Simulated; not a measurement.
# Run report: ZnSe, geometry relaxation (part 2 of 2)

The same run, continued: ZnSe (P4/nmm, 4 atoms in the cell); DFT LDA+D3(BJ), scalar-relativistic, plane waves, PAW, PAW set soft_1, no spin polarisation; cutoff 520 eV, 6×6×4 k-mesh, Gaussian smearing of 0.1 eV. The structure derives from a Materials Project entry.

Geometry of the input (Å; fractional positions):
```
4.1077  0.0000  0.0000
0.0000  4.1077  0.0000
0.0000  0.0000  6.0704
Zn 0.0000  0.0000  0.0000
Zn 0.5000  0.5000  0.0000
Se 0.0000  0.5000  0.2463
Se 0.5000  0.0000  0.7537
```

Log, continued:
```
SCF iter   1: F=—  HF=-17262.497736 eV  |F-HF|=—  |Δ(HF+E_count)|=         —  Δρ=2.32e-4  dr2=1.09e-5  ethr=1.59e-7  ⟨swp⟩=2.8  Hψ=6944  notcnv=0
preconditioner: auto → Resta (q_TF=auto, 2.596 Å⁻¹)  ε∞=6.0  [insulator: Δε(μ)=1.161 eV  Ē_g=11.465 eV  σ=0.100 eV  W_gap=1.00  n_scr=18 (ndim 8)  ℏωp=25.6 eV  f_vac=0.017  D(μ)=0.00/eV (n_scr^D=0)  ε∞_Penn≈6.0]
SCF iter   2: F=—  HF=-17262.497738 eV  |F-HF|=—  |Δ(HF+E_count)|=   2.06e-6  Δρ=2.08e-4  dr2=1.29e-5  ethr=1.94e-8  ⟨swp⟩=2.0  Hψ=1447  notcnv=0
SCF iter   3: F=—  HF=-17262.497737 eV  |F-HF|=—  |Δ(HF+E_count)|=   5.60e-7  Δρ=1.09e-4  dr2=4.08e-6  ethr=1.94e-8  ⟨swp⟩=2.0  Hψ=1498  notcnv=0
SCF iter   4: F=—  HF=-17262.497734 eV  |F-HF|=—  |Δ(HF+E_count)|=   2.70e-6  Δρ=1.01e-5  dr2=1.45e-8  ethr=7.28e-9  ⟨swp⟩=2.0  Hψ=1496  notcnv=0
SCF iter   5: F=-17262.497735 eV  HF=-17262.497735 eV  |F-HF|=5.78e-10  |Δ(HF+E_count)|=   1.57e-7  Δρ=2.83e-6  dr2=1.97e-9  ethr=7.14e-12  ⟨swp⟩=6.0  Hψ=4605  notcnv=0
SCF 7 converged in 5 iterations: F = -17262.497735 eV  dr2 = 1.97e-9
relax step   7: F+E_penalty+E_count = -17262.49773455 eV  Δ(F+E_penalty+E_count) = +2.034e-3 eV  max|allowed force component| = 1.071e-3 eV/Å  Δτ_max = 0.0000 Å  P = +0.151 GPa  Ω = 75.461 Å³  stress off target by 2.10e-1 GPa  SCF on the basis re-selected at this cell (its energy is not comparable with the rows above)  (5 SCF iters)
```

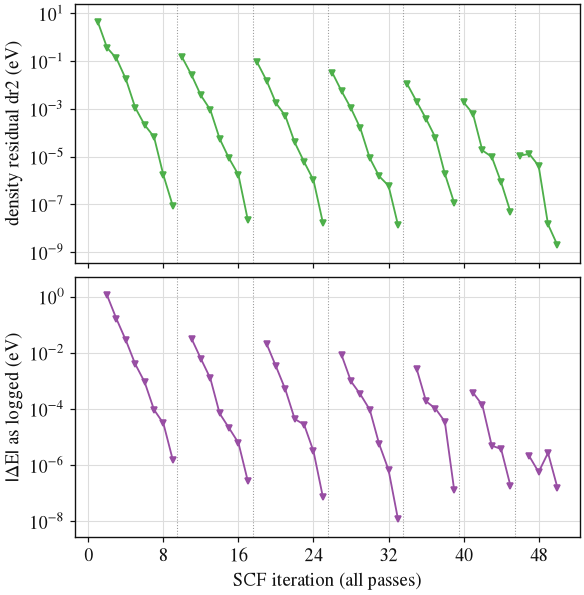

*Convergence of the self-consistent field: density residual dr2 and size of the energy change against the SCF iteration. The dotted lines part the SCF passes of the relaxation: geometry steps, rejected trials and re-solves on a re-selected basis.*

The 7 passes take 5 to 9 iterations each, 50 in all.

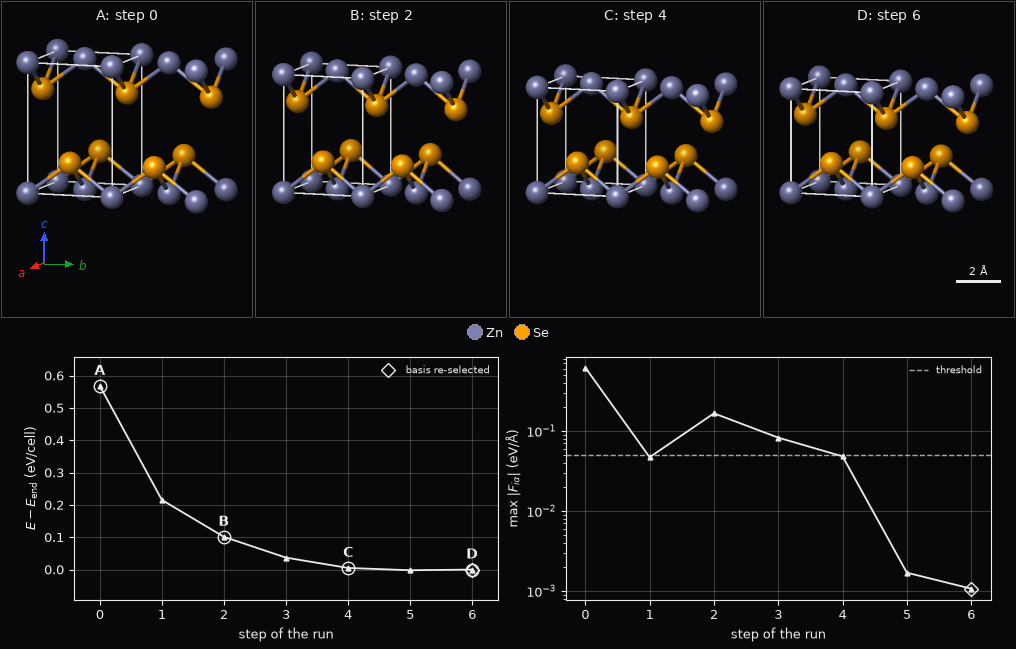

*Frames of the relaxation (ball-and-stick view of the cell of the calculation, repeated 1 × 2 × 1, seen slightly off an axis) above the curves, on which the letters mark them (the first geometry is step 0 here and step 1 in the log).*

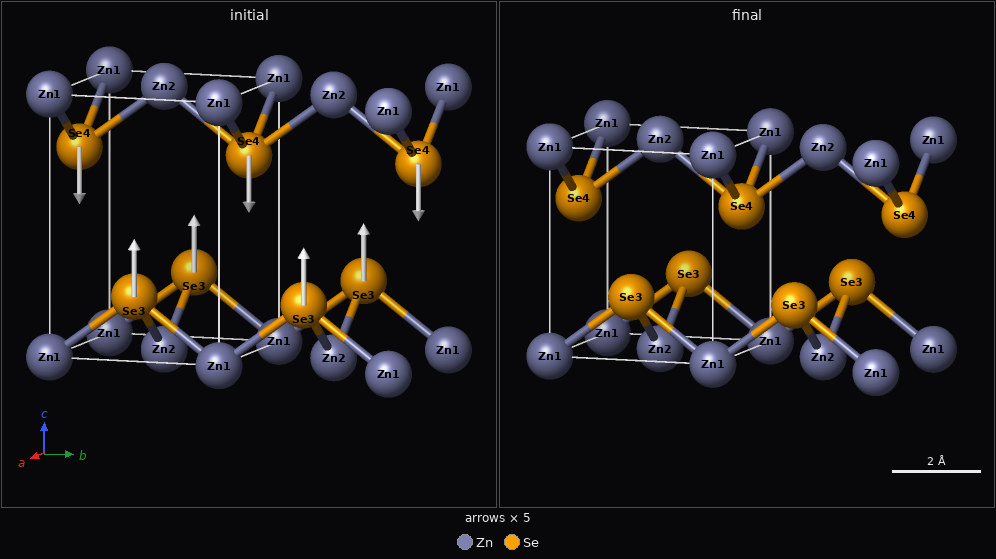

*Before (left) and after (right) the relaxation, at one scale (ball-and-stick view of the cell of the calculation, repeated 1 × 2 × 1, seen slightly off an axis). The white arrows give the displacements (without the part carried along by the change of the cell), magnified 5 times.*

The largest moves relative to the cell, 0.27 Å, are those of Se3 and Se4. Zn stays in place. The drawn cell changes as follows: a = b 4.108 → 3.951 Å (−3.8 %), c 6.070 → 4.834 Å (−20.4 %); the volume changes by −26.3 %. Distances before and after: Zn1–Se3 2.540 → 2.455 Å. The space group stays P4/nmm (No. 129). After 5 geometry steps the energy has fallen by 0.570 eV per cell of the calculation. Largest force component: 0.62 eV/Å at the start, 0.0011 eV/Å at the end. Pressure: −6.61 GPa at the start and 0.15 GPa at the end. A last SCF at the same geometry on a re-selected plane-wave basis shifts the energy by +2.0 meV per cell of the calculation. (Atoms are counted from 1 in the order of the input.)

```
basis re-selected at this cell: Δ(F+E_penalty+E_count) = +2.034e-3 eV, ΔP = +0.002 GPa vs the last step (what re-selecting the basis moved, of the pressure what is left beyond the Pulay correction that the steps carried, after the strain that the cell walked since its last selection, with what the two solves' SCF thresholds leave and, on support functions, any second-order correction that the steps lacked; it is no measure of the basis error at this ecutwfc). The dense FFT grid was sized anew with the basis: this SCF ran on 30×30×36 points, the steps before it on 32×32×48, so part of this shift can come from that change (see relax.cell in the input reference). This SCF's stress stands 2.10e-1 GPa from its target on what of the cell is left free (relax.cell.stress_tol is 5.00e-1 GPa) and its largest allowed force component is 1.07e-3 eV/Å (relax.f_tol is 5.00e-2 eV/Å): within both
SCF converged after 5 iterations
Free energy (F): -17262.497735 eV
Harris-Foulkes:  -17262.497735 eV  (|F-HF|=5.78e-10)
Internal energy: -17262.497735 eV  (E = F + TS)
E sigma→0 (E₀):  -17262.497735 eV
Fermi energy:    9.737069 eV
--- Per-component energies (eV) ---
  E_band       = -675.374477
  E_kinetic    = 522.802943
  E_local      = -8958.626126  (includes V_loc(G=0)·N_el)
  E_nonlocal   = 945.191916
  E_hartree    = 4169.024474
  E_xc         = -327.563550
  E_vxc        = -287.664020  (∫ρ·V_xc dr)
  E_paw        = -7742.865587  (= ΣΔE_a)
  E_vpaw       = -1235.131595  (= ΣTr[D̂ρ^β])
  E_aug_tail   = 0.000170  (compensation charges beyond the density's cutoff)
  E_ewald      = -5876.451557
  E_disp       = -1.559425  (pairwise vdW)
  E_core_change = 7.549007  (= ΣΔE_core)
  E_smearing   = -0.000000  (= −TS)
  E_closure    = -0.000000  (closes the sum)
  Σ components = -17262.497735   (vs F -17262.497735, Δ=0.00e0)
--- Forces (eV/Å), atoms counted from 1 ---
  atom   1  Zn     0.00000000     0.00000000     0.00000000
  atom   2  Zn     0.00000000     0.00000000     0.00000000
  atom   3  Se     0.00000000     0.00000000    -0.00107059
  atom   4  Se     0.00000000     0.00000000     0.00107059
  max |Σ_I F_I| component: 2.17e-19 eV/Å
--- Stress (GPa, compression-positive) ---
        0.210358       0.000000       0.000000
        0.000000       0.210358       0.000000
        0.000000       0.000000       0.032664
  P = ⅓ Tr σ = 0.1511 GPa (1.511 kbar)
--- Band table (eV; the first three rows and the last of 30) ---
  k-point 0: bands = ["-38.4099", "-38.4099", "-38.4083", "-38.4083", "-38.4076", "-38.4068", "-38.4049", "-38.4039", "-38.4002", "-38.3985", "-5.4047", "-3.4939", "1.3004", "1.4265", "1.5517", "1.5517", "1.7615", "2.0232", "2.0232", "2.1581", "2.2579", "2.5239", "4.1852", "5.6855", "5.6855", "8.3315", "9.1535", "9.1535", "10.3147", "10.5791", "11.7037", "14.2193", "14.2193", "15.0550"]
  k-point 1: bands = ["-38.4098", "-38.4098", "-38.4084", "-38.4084", "-38.4076", "-38.4068", "-38.4048", "-38.4040", "-38.4002", "-38.3986", "-5.1672", "-3.8233", "1.2968", "1.4271", "1.5176", "1.5176", "1.6590", "2.0270", "2.0270", "2.1694", "2.2579", "2.5239", "4.3932", "6.0325", "6.0325", "7.6828", "8.5029", "8.5029", "10.5768", "11.2856", "12.9964", "13.8506", "14.8136", "14.8136"]
  k-point 2: bands = ["-38.4097", "-38.4097", "-38.4085", "-38.4085", "-38.4076", "-38.4068", "-38.4047", "-38.4041", "-38.4001", "-38.3986", "-4.5539", "-4.5283", "1.3033", "1.4277", "1.4857", "1.4857", "1.5771", "2.0299", "2.0299", "2.1808", "2.2579", "2.5239", "4.5883", "6.6421", "6.6421", "7.1445", "7.6411", "7.6411", "10.9964", "12.7062", "12.8140", "14.0920", "15.5656", "15.5656"]
  k-point 29: bands = ["-38.4099", "-38.4099", "-38.4086", "-38.4086", "-38.4070", "-38.4070", "-38.4038", "-38.4038", "-38.3995", "-38.3995", "-3.8226", "-3.8226", "1.3449", "1.3449", "1.8687", "1.8687", "2.0470", "2.0470", "2.1159", "2.1159", "2.1597", "2.1597", "4.4774", "4.4774", "4.8178", "4.8178", "5.2120", "5.2120", "14.6932", "14.6932", "14.8342", "14.8342", "18.1641", "18.1641"]
--- Relaxed structure (6 steps of the walk, 6 accepted, 1 SCFs on fresh bases) ---
  F+E_penalty+E_count = -17262.49773455 eV   max|allowed force component| = 1.071e-3 eV/Å   (the final SCF, on the basis selected at the relaxed cell)
  cell:  # Å, volume = 75.4614 Å³
    - [3.951055720540888, -2.1980905057782384e-33, 0.0]
    - [-2.1980905057782384e-33, 3.951055720540888, 0.0]
    - [0.0, 0.0, 4.83390885498931]
  atoms:
    - { symbol: Zn, position: [7.692205556805995e-36, 0.0, 1.2690734105198125e-34] }
    - { symbol: Zn, position: [0.5000000000000001, 0.5000000000000001, 0.0] }
    - { symbol: Se, position: [-9.889978573036318e-36, 0.5000000000000001, 0.3014816309358584] }
    - { symbol: Se, position: [0.5000000000000001, -4.276423536147513e-50, 0.6985183690641417] }
```

Trajectory as extended XYZ (Å, eV, eV/Å), 7 frames, from step=1 to step=7:
```
4
Lattice="4.1077 0.0000 0.0000 0.0000 4.1077 0.0000 0.0000 0.0000 6.0704" Properties=species:S:1:pos:R:3:forces:R:3 step=1 energy=-17261.92984 pressure_GPa=-6.61
Zn    0.0000    0.0000    0.0000    0.0000   0.0000   0.0000
Zn    2.0539    2.0539    0.0000    0.0000   0.0000   0.0000
Se    0.0000    2.0539    1.4950    0.0000   0.0000  -0.6228
Se    2.0539    0.0000    4.5753    0.0000   0.0000   0.6228
4
Lattice="3.9274 0.0000 0.0000 0.0000 3.9274 0.0000 0.0000 0.0000 5.7746" Properties=species:S:1:pos:R:3:forces:R:3 step=2 energy=-17262.28244 pressure_GPa=-2.43
Zn    0.0000    0.0000    0.0000    0.0000   0.0000   0.0000
Zn    1.9637    1.9637    0.0000    0.0000   0.0000   0.0000
Se    0.0000    1.9637    1.5001    0.0000   0.0000   0.0471
Se    1.9637    0.0000    4.2746    0.0000   0.0000  -0.0471
4
Lattice="3.8563 0.0000 0.0000 0.0000 3.8563 0.0000 0.0000 0.0000 5.4781" Properties=species:S:1:pos:R:3:forces:R:3 step=3 energy=-17262.39650 pressure_GPa=-0.20
Zn    0.0000    0.0000    0.0000    0.0000   0.0000   0.0000
Zn    1.9282    1.9282    0.0000    0.0000   0.0000   0.0000
Se    0.0000    1.9282    1.5140    0.0000   0.0000   0.1667
Se    1.9282    0.0000    3.9641    0.0000   0.0000  -0.1667
4
Lattice="3.8588 0.0000 0.0000 0.0000 3.8588 0.0000 0.0000 0.0000 5.1856" Properties=species:S:1:pos:R:3:forces:R:3 step=4 energy=-17262.46078 pressure_GPa=0.68
Zn    0.0000    0.0000    0.0000    0.0000   0.0000   0.0000
Zn    1.9294    1.9294    0.0000    0.0000   0.0000   0.0000
Se    0.0000    1.9294    1.5077    0.0000   0.0000   0.0828
Se    1.9294    0.0000    3.6778    0.0000   0.0000  -0.0828
4
Lattice="3.9086 0.0000 0.0000 0.0000 3.9086 0.0000 0.0000 0.0000 4.8897" Properties=species:S:1:pos:R:3:forces:R:3 step=5 energy=-17262.49269 pressure_GPa=1.20
Zn    0.0000    0.0000    0.0000    0.0000   0.0000   0.0000
Zn    1.9543    1.9543    0.0000    0.0000   0.0000   0.0000
Se    0.0000    1.9543    1.4724    0.0000   0.0000   0.0483
Se    1.9543    0.0000    3.4173    0.0000   0.0000  -0.0483
4
Lattice="3.9511 0.0000 0.0000 0.0000 3.9511 0.0000 0.0000 0.0000 4.8339" Properties=species:S:1:pos:R:3:forces:R:3 step=6 energy=-17262.49977 pressure_GPa=0.15
Zn    0.0000    0.0000    0.0000    0.0000   0.0000   0.0000
Zn    1.9755    1.9755    0.0000    0.0000   0.0000   0.0000
Se    0.0000    1.9755    1.4573    0.0000   0.0000  -0.0017
Se    1.9755    0.0000    3.3766    0.0000   0.0000   0.0017
4
Lattice="3.9511 0.0000 0.0000 0.0000 3.9511 0.0000 0.0000 0.0000 4.8339" Properties=species:S:1:pos:R:3:forces:R:3 step=7 energy=-17262.49774 pressure_GPa=0.15
Zn    0.0000    0.0000    0.0000    0.0000   0.0000   0.0000
Zn    1.9755    1.9755    0.0000    0.0000   0.0000   0.0000
Se    0.0000    1.9755    1.4573    0.0000   0.0000  -0.0011
Se    1.9755    0.0000    3.3766    0.0000   0.0000   0.0011
```

Key numbers:

- outcome: converged
- space group (tolerance 0.01 Å): P4/nmm (129)
- electrons treated: 56
- free energy: −17262.4977 eV
- Fermi energy: 9.737 eV
- gap on the k-point mesh: 1.16 eV
- pressure: 0.15 GPa
- final volume: 75.46 Å³
- largest force (length of the vector) at the end: 0.001 eV/Å
- final cell: a = 3.951 Å, b = 3.951 Å, c = 4.834 Å, α = 90.00°, β = 90.00°, γ = 90.00°
- hardware: 4 threads of Intel Xeon (Granite Rapids), 32 GiB of memory available, shared host
- wall time: 12 s (CPU time 44 s)
- peak memory: 0.57 GiB

Remarks:

Notes on the run: the PAW datasets were made with another functional; the dispersion correction has no parameters fitted for this combination and takes those fitted for PBE.
